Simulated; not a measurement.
# Geometry relaxation of Na₃PS₄ (part 2 of 2)

Continued. System: Na₃PS₄ (P-42₁c, 16 atoms in the cell). Method: DFT PBE, scalar-relativistic, plane waves, PAW, no spin polarisation; cutoff 420 eV, 4×4×4 k-mesh, Gaussian smearing of 0.02 eV. The structure derives from an entry of the Crystallography Open Database. It belongs to a series of runs on one base structure; here: structure reported for this formula (P-42_1c, No. 114).

Output, continued
```
  k-point 0: bands = ["-47.5215", "-47.5215", "-47.3047", "-47.3047", "-47.3036", "-47.3036", "-19.4541", "-19.4541", "-19.4538", "-19.4538", "-19.4087", "-19.4084", "-19.2537", "-19.2533", "-19.2353", "-19.2353", "-19.2331", "-19.2331", "-19.2245", "-19.2244", "-19.2000", "-19.2000", "-19.1990", "-19.1990", "-11.2296", "-11.0574", "-8.3008", "-8.3008", "-8.2917", "-8.1142", "-8.1142", "-8.0836", "-4.2673", "-3.7151", "-1.1453", "-1.1407", "-1.1407", "-0.4711", "-0.4711", "-0.4608", "0.6340", "0.6560", "1.6234", "1.6523", "1.6523", "2.0958", "2.1504", "2.2072", "2.2770", "2.2770", "2.7457", "2.7470", "2.7470", "3.6139", "3.6532", "3.6532", "5.9030", "6.5313", "7.8999", "7.9103", "7.9103", "8.2112", "8.2680", "8.4494", "8.4494", "9.1350", "9.2484", "9.3224", "9.4937", "10.2349", "10.2349", "10.4933"]
  k-point 1: bands = ["-47.5215", "-47.5215", "-47.3045", "-47.3045", "-47.3038", "-47.3038", "-19.4540", "-19.4540", "-19.4538", "-19.4538", "-19.4087", "-19.4085", "-19.2494", "-19.2491", "-19.2349", "-19.2349", "-19.2334", "-19.2334", "-19.2288", "-19.2287", "-19.2000", "-19.2000", "-19.1992", "-19.1992", "-11.2026", "-11.0806", "-8.2768", "-8.2768", "-8.2700", "-8.1402", "-8.1402", "-8.1228", "-4.1879", "-3.7972", "-1.0688", "-1.0688", "-1.0536", "-0.6070", "-0.6070", "-0.5692", "0.7485", "0.8197", "1.5683", "1.8170", "1.8246", "1.8246", "1.9584", "2.3807", "2.3807", "2.4834", "2.7140", "2.7140", "2.7155", "3.4544", "3.4544", "3.4997", "6.1743", "6.9689", "7.7797", "7.8493", "7.9023", "7.9023", "7.9278", "8.3097", "8.3097", "8.8132", "9.4539", "9.5461", "9.6354", "10.0083", "10.2424", "10.2424"]
  k-point 2: bands = ["-47.5215", "-47.5215", "-47.3041", "-47.3041", "-47.3041", "-47.3041", "-19.4539", "-19.4539", "-19.4539", "-19.4539", "-19.4086", "-19.4086", "-19.2391", "-19.2391", "-19.2389", "-19.2389", "-19.2343", "-19.2343", "-19.2339", "-19.2339", "-19.1998", "-19.1998", "-19.1994", "-19.1994", "-11.1397", "-11.1397", "-8.2346", "-8.2346", "-8.2051", "-8.2051", "-8.1844", "-8.1844", "-3.9941", "-3.9941", "-0.8789", "-0.8789", "-0.8549", "-0.8549", "-0.8203", "-0.8203", "1.0732", "1.0732", "1.3356", "1.3356", "2.0657", "2.0657", "2.1758", "2.1758", "2.3455", "2.3455", "2.9368", "2.9368", "3.0630", "3.0630", "3.1824", "3.1824", "6.8076", "6.8076", "7.6229", "7.6229", "7.9804", "7.9804", "8.1067", "8.1067", "8.2249", "8.2249", "9.5910", "9.5910", "9.8797", "9.8797", "10.1510", "10.1510"]
  k-point 17: bands = ["-47.5215", "-47.5215", "-47.3041", "-47.3041", "-47.3041", "-47.3041", "-19.4530", "-19.4530", "-19.4530", "-19.4530", "-19.4088", "-19.4088", "-19.2390", "-19.2390", "-19.2390", "-19.2390", "-19.2355", "-19.2355", "-19.2345", "-19.2345", "-19.2008", "-19.2008", "-19.1987", "-19.1987", "-11.1207", "-11.1207", "-8.2388", "-8.2388", "-8.2388", "-8.2388", "-8.2040", "-8.2040", "-3.9161", "-3.9161", "-0.9299", "-0.9299", "-0.9299", "-0.9299", "-0.9027", "-0.9027", "1.6712", "1.6712", "1.7396", "1.7396", "2.0068", "2.0068", "2.0068", "2.0068", "2.1191", "2.1191", "2.9481", "2.9481", "2.9481", "2.9481", "2.9965", "2.9965", "6.6603", "6.6603", "7.2536", "7.2536", "7.3907", "7.3907", "7.3907", "7.3907", "9.8043", "9.8043", "9.8074", "9.8074", "9.8074", "9.8074", "10.7693", "10.7693"]
--- Relaxed structure (5 steps of the walk, 5 accepted, 1 SCFs on fresh bases) ---
  F+E_penalty+E_count = -17660.61033894 eV   max|allowed force component| = 2.431e-3 eV/Å   (the final SCF, on the basis selected at the relaxed cell)
  cell:  # Å, volume = 352.8547 Å³
    - [7.015217444881594, -1.5316634267791543e-33, -3.9330175590380225e-18]
    - [-1.5316634267791543e-33, 7.015217444881594, -1.4359234705436247e-34]
    - [-4.0033842490951074e-18, -1.4616139690683042e-34, 7.169908504593907]
  atoms:
    - { symbol: Na, position: [3.827429252628686e-19, 0.5, 0.41537983428827663] }
    - { symbol: Na, position: [0.5, 7.790263788390214e-21, 0.5846201657117234] }
    - { symbol: Na, position: [0.5, 7.790263788390574e-21, 0.0846201657117234] }
    - { symbol: Na, position: [3.827429252628688e-19, 0.5, 0.9153798342882769] }
    - { symbol: Na, position: [2.3370791365172732e-20, 7.790263788390877e-21, -3.8266679342864225e-20] }
    - { symbol: Na, position: [0.5, 0.5, 0.5] }
    - { symbol: P, position: [2.3370791365172635e-20, 7.790263788391598e-21, 0.5] }
    - { symbol: P, position: [0.5, 0.5, -3.826667934286432e-20] }
    - { symbol: S, position: [0.3104395881936563, 0.34909974829201645, 0.16520468524871512] }
    - { symbol: S, position: [0.34909974829201645, 0.6895604118063438, 0.8347953147512849] }
    - { symbol: S, position: [0.6895604118063438, 0.6509002517079834, 0.16520468524871512] }
    - { symbol: S, position: [0.6509002517079834, 0.3104395881936563, 0.8347953147512849] }
    - { symbol: S, position: [0.8104395881936564, 0.15090025170798357, 0.33479531475128493] }
    - { symbol: S, position: [0.8490997482920166, 0.8104395881936564, 0.6652046852487152] }
    - { symbol: S, position: [0.1895604118063436, 0.8490997482920166, 0.33479531475128493] }
    - { symbol: S, position: [0.15090025170798357, 0.1895604118063436, 0.6652046852487152] }
```

Trajectory as extended XYZ (Å, eV, eV/Å), 6 frames, from step=1 to step=6
```
16
Lattice="6.9587 0.0000 0.0000 0.0000 6.9587 0.0000 0.0000 0.0000 7.0832" Properties=species:S:1:pos:R:3:forces:R:3 step=1 energy=-17660.55965 pressure_GPa=1.44
Na    0.0000    3.4794    3.0323    0.0000   0.0000  -0.0088
Na    3.4794    0.0000    4.0509    0.0000   0.0000   0.0088
Na    3.4794    0.0000    0.5093    0.0000   0.0000   0.0088
Na    0.0000    3.4794    6.5739    0.0000   0.0000  -0.0088
Na    0.0000    0.0000    0.0000    0.0000   0.0000   0.0000
Na    3.4794    3.4794    3.5416    0.0000   0.0000   0.0000
P     0.0000    0.0000    3.5416    0.0000   0.0000   0.0000
P     3.4794    3.4794    0.0000    0.0000   0.0000   0.0000
S     2.1857    2.4040    1.1762   -0.2484  -0.1448   0.2009
S     2.4040    4.7730    5.9070   -0.1448   0.2484  -0.2009
S     4.7730    4.5547    1.1762    0.2484   0.1448   0.2009
S     4.5547    2.1857    5.9070    0.1448  -0.2484  -0.2009
S     5.6650    1.0753    2.3654   -0.2484   0.1448  -0.2009
S     5.8834    5.6650    4.7178   -0.1448  -0.2484   0.2009
S     1.2937    5.8834    2.3654    0.2484  -0.1448  -0.2009
S     1.0753    1.2937    4.7178    0.1448   0.2484   0.2009
16
Lattice="7.0047 0.0000 0.0000 0.0000 7.0047 0.0000 0.0000 0.0000 7.1304" Properties=species:S:1:pos:R:3:forces:R:3 step=2 energy=-17660.60437 pressure_GPa=0.17
Na    0.0000    3.5024    3.0400    0.0000   0.0000  -0.0146
Na    3.5024    0.0000    4.0904    0.0000   0.0000   0.0146
Na    3.5024    0.0000    0.5252    0.0000   0.0000   0.0146
Na    0.0000    3.5024    6.6052    0.0000   0.0000  -0.0146
Na    0.0000    0.0000    0.0000    0.0000   0.0000   0.0000
Na    3.5024    3.5024    3.5652    0.0000   0.0000   0.0000
P     0.0000    0.0000    3.5652    0.0000   0.0000   0.0000
P     3.5024    3.5024    0.0000    0.0000   0.0000   0.0000
S     2.1895    2.4256    1.1868   -0.0221   0.0109   0.0063
S     2.4256    4.8152    5.9436    0.0109   0.0221  -0.0063
S     4.8152    4.5791    1.1868    0.0221  -0.0109   0.0063
S     4.5791    2.1895    5.9436   -0.0109  -0.0221  -0.0063
S     5.6919    1.0768    2.3784   -0.0221  -0.0109  -0.0063
S     5.9280    5.6919    4.7520    0.0109  -0.0221   0.0063
S     1.3128    5.9280    2.3784    0.0221   0.0109  -0.0063
S     1.0768    1.3128    4.7520   -0.0109   0.0221   0.0063
16
Lattice="7.0212 0.0000 0.0000 0.0000 7.0212 0.0000 0.0000 0.0000 7.1451" Properties=species:S:1:pos:R:3:forces:R:3 step=3 energy=-17660.60749 pressure_GPa=-0.03
Na    0.0000    3.5106    3.0292    0.0000   0.0000  -0.0168
Na    3.5106    0.0000    4.1159    0.0000   0.0000   0.0168
Na    3.5106    0.0000    0.5434    0.0000   0.0000   0.0168
Na    0.0000    3.5106    6.6017    0.0000   0.0000  -0.0168
Na    0.0000    0.0000    0.0000    0.0000   0.0000   0.0000
Na    3.5106    3.5106    3.5725    0.0000   0.0000   0.0000
P     0.0000    0.0000    3.5725    0.0000   0.0000   0.0000
P     3.5106    3.5106    0.0000    0.0000   0.0000   0.0000
S     2.1901    2.4400    1.1860   -0.0013   0.0103   0.0002
S     2.4400    4.8311    5.9591    0.0103   0.0013  -0.0002
S     4.8311    4.5812    1.1860    0.0013  -0.0103   0.0002
S     4.5812    2.1901    5.9591   -0.0103  -0.0013  -0.0002
S     5.7007    1.0706    2.3866   -0.0013  -0.0103  -0.0002
S     5.9506    5.7007    4.7585    0.0103  -0.0013   0.0002
S     1.3205    5.9506    2.3866    0.0013   0.0103  -0.0002
S     1.0706    1.3205    4.7585   -0.0103   0.0013   0.0002
16
Lattice="7.0116 0.0000 0.0000 0.0000 7.0116 0.0000 0.0000 0.0000 7.1568" Properties=species:S:1:pos:R:3:forces:R:3 step=4 energy=-17660.60934 pressure_GPa=0.01
Na    0.0000    3.5058    3.0045    0.0000   0.0000  -0.0089
Na    3.5058    0.0000    4.1523    0.0000   0.0000   0.0089
Na    3.5058    0.0000    0.5739    0.0000   0.0000   0.0089
Na    0.0000    3.5058    6.5829    0.0000   0.0000  -0.0089
Na    0.0000    0.0000    0.0000    0.0000   0.0000   0.0000
Na    3.5058    3.5058    3.5784    0.0000   0.0000   0.0000
P     0.0000    0.0000    3.5784    0.0000   0.0000   0.0000
P     3.5058    3.5058    0.0000    0.0000   0.0000   0.0000
S     2.1791    2.4421    1.1850    0.0070   0.0086  -0.0042
S     2.4421    4.8325    5.9718    0.0086  -0.0070   0.0042
S     4.8325    4.5695    1.1850   -0.0070  -0.0086  -0.0042
S     4.5695    2.1791    5.9718   -0.0086   0.0070   0.0042
S     5.6849    1.0637    2.3934    0.0070  -0.0086   0.0042
S     5.9479    5.6849    4.7634    0.0086   0.0070  -0.0042
S     1.3267    5.9479    2.3934   -0.0070   0.0086   0.0042
S     1.0637    1.3267    4.7634   -0.0086  -0.0070  -0.0042
16
Lattice="7.0152 0.0000 0.0000 0.0000 7.0152 0.0000 0.0000 0.0000 7.1699" Properties=species:S:1:pos:R:3:forces:R:3 step=5 energy=-17660.60992 pressure_GPa=-0.00
Na    0.0000    3.5076    2.9782    0.0000   0.0000   0.0013
Na    3.5076    0.0000    4.1917    0.0000   0.0000  -0.0013
Na    3.5076    0.0000    0.6067    0.0000   0.0000  -0.0013
Na    0.0000    3.5076    6.5632    0.0000   0.0000   0.0013
Na    0.0000    0.0000    0.0000    0.0000   0.0000   0.0000
Na    3.5076    3.5076    3.5850    0.0000   0.0000   0.0000
P     0.0000    0.0000    3.5850    0.0000   0.0000   0.0000
P     3.5076    3.5076    0.0000    0.0000   0.0000   0.0000
S     2.1778    2.4490    1.1845   -0.0024  -0.0025  -0.0022
S     2.4490    4.8374    5.9854   -0.0025   0.0024   0.0022
S     4.8374    4.5662    1.1845    0.0024   0.0025  -0.0022
S     4.5662    2.1778    5.9854    0.0025  -0.0024   0.0022
S     5.6854    1.0586    2.4005   -0.0024   0.0025   0.0022
S     5.9566    5.6854    4.7695   -0.0025  -0.0024  -0.0022
S     1.3298    5.9566    2.4005    0.0024  -0.0025   0.0022
S     1.0586    1.3298    4.7695    0.0025   0.0024  -0.0022
16
Lattice="7.0152 0.0000 0.0000 0.0000 7.0152 0.0000 0.0000 0.0000 7.1699" Properties=species:S:1:pos:R:3:forces:R:3 step=6 energy=-17660.61034 pressure_GPa=-0.00
Na    0.0000    3.5076    2.9782    0.0000   0.0000   0.0012
Na    3.5076    0.0000    4.1917    0.0000   0.0000  -0.0012
Na    3.5076    0.0000    0.6067    0.0000   0.0000  -0.0012
Na    0.0000    3.5076    6.5632    0.0000   0.0000   0.0012
Na    0.0000    0.0000    0.0000    0.0000   0.0000   0.0000
Na    3.5076    3.5076    3.5850    0.0000   0.0000   0.0000
P     0.0000    0.0000    3.5850    0.0000   0.0000   0.0000
P     3.5076    3.5076    0.0000    0.0000   0.0000   0.0000
S     2.1778    2.4490    1.1845   -0.0023  -0.0024  -0.0022
S     2.4490    4.8374    5.9854   -0.0024   0.0023   0.0022
S     4.8374    4.5662    1.1845    0.0023   0.0024  -0.0022
S     4.5662    2.1778    5.9854    0.0024  -0.0023   0.0022
S     5.6854    1.0586    2.4005   -0.0023   0.0024   0.0022
S     5.9566    5.6854    4.7695   -0.0024  -0.0023  -0.0022
S     1.3298    5.9566    2.4005    0.0023  -0.0024   0.0022
S     1.0586    1.3298    4.7695    0.0024   0.0023  -0.0022
```

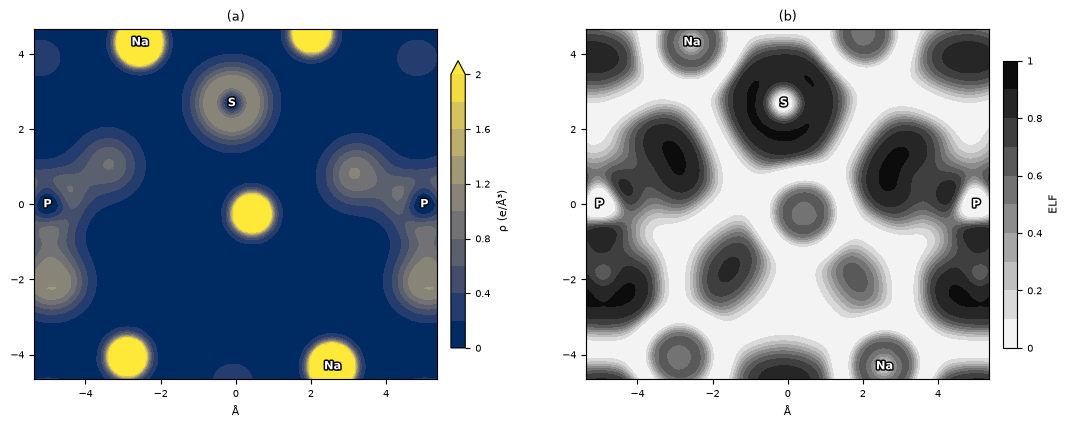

**Figure 1.** (a) valence pseudo-density; (b) electron localisation function on the (111) plane of the conventional cell. The section cuts through Na, P and S sites. Away from the nuclei the density in this plane falls to 0.01 e/Å³ at its lowest. The strong features right at Na lie inside the PAW spheres (semicore, d or f shells) and say nothing about bonding. The plotted fields are those of the smooth pseudo-waves, so they aren't physical inside the PAW spheres.

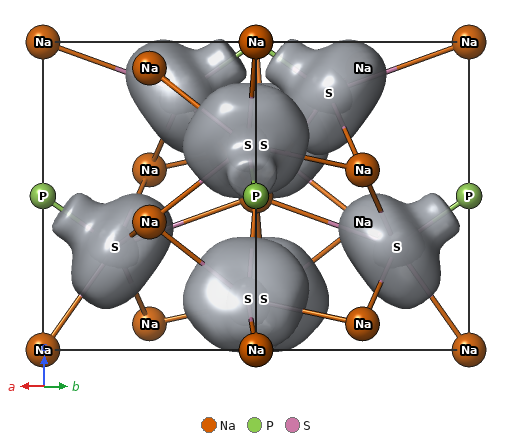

**Figure 2.** Isosurface of the ELF at 0.7 (grey), seen along [110]. Core shells and regions of very low density are left out. Sticks mark near contacts. The outline is the cell set on symmetry axes. Profiles from the grid: P–S (2.07 Å): the ELF peaks at about 0.90 between the atoms, which marks a covalent bond. Na–S (2.85 Å): the ELF is about 0.55 at the midpoint, which marks two separate closed shells.

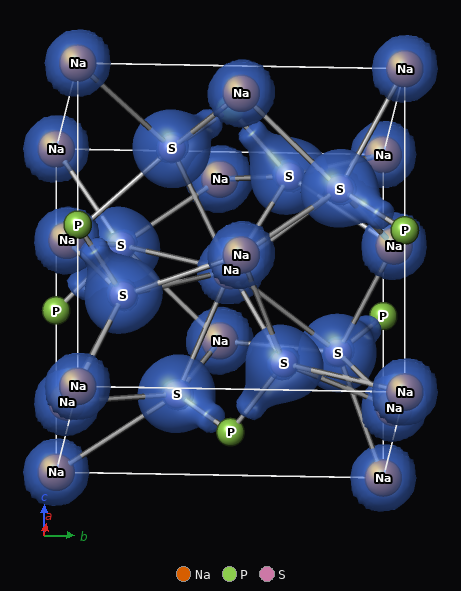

**Figure 3.** Isosurface of the valence pseudo-density at 0.8 e/Å³ (blue), seen at an oblique angle. Sticks mark near contacts. The outline is the cell set on symmetry axes. At this value the density breaks into separate islands; it holds about 55 % of the electrons treated as valence (semicore included). It is pinched off along the Na–S (2.85 Å), Na–S (2.94 Å) and Na–S (3.01 Å) contacts. On the grid the lowest density along these lines, outside the cores, is 0.96 e/Å³ (P–S, 2.07 Å), 0.09 e/Å³ (Na–S, 2.85 Å), 0.08 e/Å³ (Na–S, 2.94 Å) and 0.07 e/Å³ (Na–S, 3.01 Å).

This output came from the following input.

Input file
```yaml
crystal:
  lattice:
    - [6.9587, 0.0, 0.0]
    - [0.0, 6.9587, 0.0]
    - [0.0, 0.0, 7.0832]
  atoms:
    - { symbol: Na, position: [0.0, 0.5, 0.4281] }
    - { symbol: Na, position: [0.5, 0.0, 0.5719] }
    - { symbol: Na, position: [0.5, 0.0, 0.0719] }
    - { symbol: Na, position: [0.0, 0.5, 0.9281] }
    - { symbol: Na, position: [0.0, 0.0, 0.0] }
    - { symbol: Na, position: [0.5, 0.5, 0.5] }
    - { symbol: P, position: [0.0, 0.0, 0.5] }
    - { symbol: P, position: [0.5, 0.5, 0.0] }
    - { symbol: S, position: [0.31409, 0.34547, 0.16605] }
    - { symbol: S, position: [0.34547, 0.68591, 0.83395] }
    - { symbol: S, position: [0.68591, 0.65453, 0.16605] }
    - { symbol: S, position: [0.65453, 0.31409, 0.83395] }
    - { symbol: S, position: [0.81409, 0.15453, 0.33395] }
    - { symbol: S, position: [0.84547, 0.81409, 0.66605] }
    - { symbol: S, position: [0.18591, 0.84547, 0.33395] }
    - { symbol: S, position: [0.15453, 0.18591, 0.66605] }
basis:
  ecutwfc: 420
kpoints:
  mp_grid: { grid: [4, 4, 4] }
hamiltonian:
  xc: pbe
scf:
  occupations: { method: gaussian, width: 0.02 }
output:
  forces: true
  stress: true
  eigenvalues: true
  write_density: true
  write_potential: true
  elf: true
  volumetric_format: npy
relax:
  adjacent_minimum: "off"
  f_tol: 0.01
  max_steps: 80
  cell: { stress_tol: 0.05 }
```

Command:
```bash
dft run input.yaml --threads 1 --pin off --max-ram 2560MiB --backend cpu --events-out ev --progress --plain --runs-dir out
```

Summary

| quantity | value |
| --- | --- |
| outcome | converged |
| space group (tolerance 0.01 Å) | P-42₁c (114) |
| electrons treated | 112 |
| free energy | −17660.6103 eV |
| Fermi energy | 4.778 eV |
| gap on the k-point mesh | 2.25 eV |
| pressure | 0.00 GPa |
| final volume | 352.85 Å³ |
| largest force (length of the vector) at the end | 0.004 eV/Å |
| final cell | a = 7.015 Å, b = 7.015 Å, c = 7.170 Å, α = 90.00°, β = 90.00°, γ = 90.00° |
| hardware | 1 thread of Arm Neoverse N1, 24 GiB of memory available, shared host |
| wall time | 7.9 min |
| peak memory | 0.69 GiB |
